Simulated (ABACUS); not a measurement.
## Na: 7 runs along one coordinate

System: Na (1 atom in the cell).
Method: Kohn-Sham DFT of a periodic cell, PBE, PseudoDojo NC SR 0.4.1 PBE standard, no spin polarisation (ABACUS 3.10.1).

The 7 runs differ only in the geometry, by an even scaling of the cell at fixed fractional positions. The structure derives from an entry of the Crystallography Open Database.

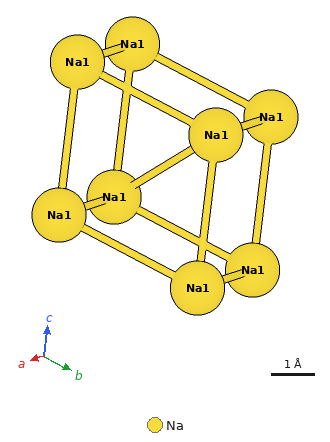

Figure 1. The structure of run 4 (ball-and-stick view of the cell of the calculation, seen slightly off an axis; atoms are numbered from 1 in the order of the input).

## Input of run 4
```
INPUT_PARAMETERS
suffix              Na
calculation         scf
basis_type          lcao
pseudo_dir          ./
orbital_dir         ./
symmetry            1
dft_functional      pbe
ecutwfc             100
pseudo_rcut         10
nspin               1
nbands              9
ks_solver           genelpa
smearing_method     fd
smearing_sigma      0.00367493
scf_thr             1e-07
scf_nmax            100
mixing_type         broyden
mixing_beta         0.7
cal_force           1
cal_stress          1
out_mul             1
```

## File STRU of run 4
```
ATOMIC_SPECIES
Na 22.9898 Na.upf

NUMERICAL_ORBITAL
Na_confined-atom_9au_3s2p1d.orb

LATTICE_CONSTANT
7.0077106546

LATTICE_VECTORS
-0.5773502692 0.5773502692 0.5773502692
0.5773502692 -0.5773502692 0.5773502692
0.5773502692 0.5773502692 -0.5773502692

ATOMIC_POSITIONS
Cartesian

Na
0.0
1
0.0000000000 0.0000000000 0.0000000000 1 1 1
```

## File KPT of run 4
```
K_POINTS
0
Gamma
8 8 8 0 0 0
```

Command:
```bash
OMP_NUM_THREADS=1 mpirun -np 4 abacus > log
```

Lattice vectors (Å) and fractional positions of run 4:
```
  -2.141000    2.141000    2.141000
   2.141000   -2.141000    2.141000
   2.141000    2.141000   -2.141000
Na  0.000000  0.000000  0.000000
```

Run 6 differs from it as follows:
```diff
-7.0077106546
+7.0999279490
```

## Results, with one run withheld

| run | volume per atom (Å³) | free energy per atom, from the lowest run given (meV) | pressure (GPa) |
| --- | --- | --- | --- |
| 1 | 36.901 | 0.17 | 0.08 |
| 2 | 37.686 | 0.00 | −0.08 |
| 3 | 38.471 | 1.00 | −0.25 |
| 4 | 39.256 | 2.44 | −0.39 |
| 5 | 40.041 | 4.72 | −0.53 |
| 6 | 40.827 | ? | ? |
| 7 | 41.612 | 11.11 | −0.77 |

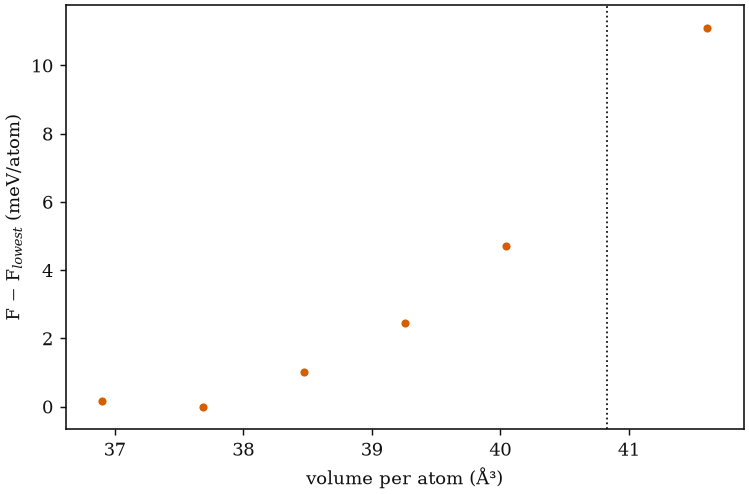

Figure 2. Free energy per atom of the runs given; the dotted line marks run 6.

What should run 6 give?

A cubic polynomial in V^(−2/3) (the Birch–Murnaghan form), fitted to the 6 runs given, misses them by at most 0.11 meV per atom. With x = V^(−2/3) − 0.08704 Å⁻², it reads F = 1.7515 − 1410.3 x + 2.8498e+05 x² − 1.5285e+05 x³ (meV per atom). At run 6 it gives 7.64 meV per atom, and the run itself gives 7.67. The slope of the fit gives a pressure −dF/dV of −0.65 GPa there, and the run prints −0.65 GPa. The fit has its minimum at 37.336 Å³ per atom, where V d²F/dV² gives 8.68 GPa: the bulk modulus at this level, since symmetry fixes the shape and the positions.

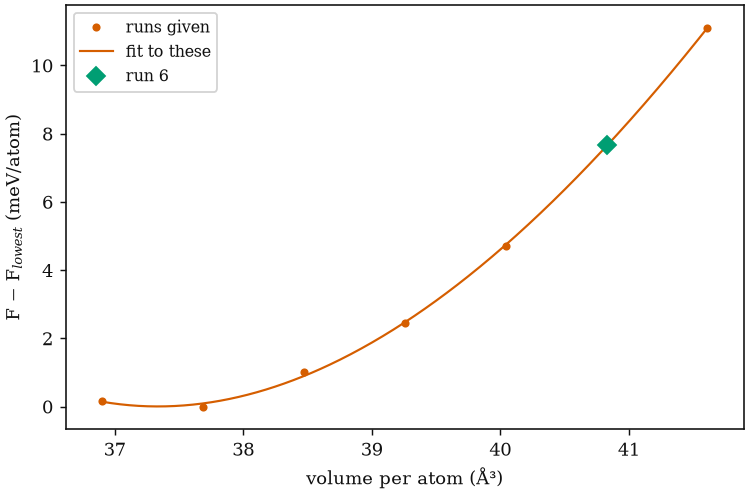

Figure 3. The fit and the withheld run.

## Some lines of the output (run 6)
```
[...]
                          Volume (Bohr^3) = 275.512
                             Volume (A^3) = 40.8266
 E_Fermi        0.1090078583         1.4831279991
 E_Fermi        0.1065567446         1.4497788866
 E_Fermi        0.1055415985         1.4359671152
 E_Fermi        0.1050363627         1.4290930302
 E_Fermi        0.1050375513         1.4291092011
 E_Fermi        0.1050376222         1.4291101661
 E_KS(sigma->0) -91.4254098002       -1243.9065152673
 E_Fermi        0.1050377057         1.4291113025
 final etot is -1243.909355 eV
 EFERMI = 1.4291113025 eV
 TOTAL-PRESSURE: -6.511432 KBAR
 !FINAL_ETOT_IS -1243.9093550373906965 eV
```

Notes: Points of doubt noted for this run: home made orbitals.

Cost: 7 timed runs behind this (PBE equation of state) took 1.5 to 1.7 s of wall time each (median 1.6 s), on 4 MPI ranks of AMD EPYC 9R45 (Zen 5). The hosts were shared with other jobs, which can slow a run.
